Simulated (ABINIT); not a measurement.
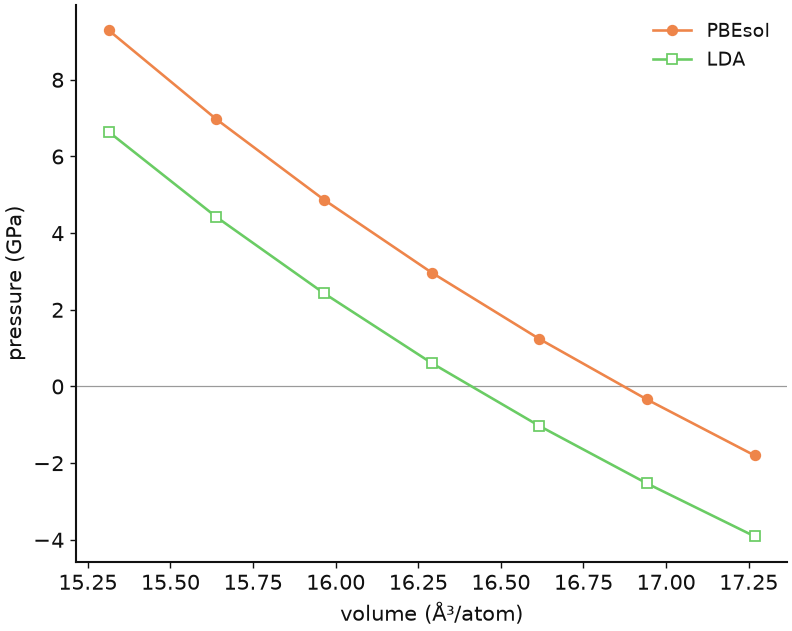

**Figure.** Pressure against volume, with one curve for each functional, for BeSe (space group F-43m).

Settings that differ: PBEsol: potentials JTH-PAW-PBE-v2.0; LDA: potentials JTH-PAW-LDA-v2.0.

The fitted equilibrium volumes, smallest first, are LDA 16.417, PBEsol 16.880 Å³/atom. The fitted bulk moduli, smallest first, are PBEsol 79.7, LDA 83.9 GPa. For PBEsol, the pressure falls from 9.29 GPa at volume 15.31 Å³/atom to −1.80 GPa at 17.27 Å³/atom, and changes sign near 16.87 Å³/atom. For LDA, the pressure falls from 6.64 GPa at volume 15.31 Å³/atom to −3.91 GPa at 17.27 Å³/atom, and changes sign near 16.41 Å³/atom.

How it was computed, with ABINIT 10.8.3: plane-wave DFT, no spin polarisation; energies at scaled volumes of the given cell, shape and fractions fixed, counted from the fit's minimum, third-order Birch-Murnaghan fit. All runs: no spin polarisation.

```
       setting        value
        k mesh        9×9×9
   occupations  Fermi–Dirac
smearing width      0.05 eV
   wave cutoff       517 eV
```

Limits of the calculation: pressures at fixed basis lie under the slope of the energies.

Wall time of the runs with 2 atoms in the input: LDA equation of state, 46 s on one thread of Arm Neoverse V2; PBEsol equation of state, 49 s on one thread of Intel Xeon 6975P-C (Granite Rapids). Launch command: `abinit run.abi > log 2>&1`. This isn't a like-for-like benchmark. The hosts were shared, so the times are rough.
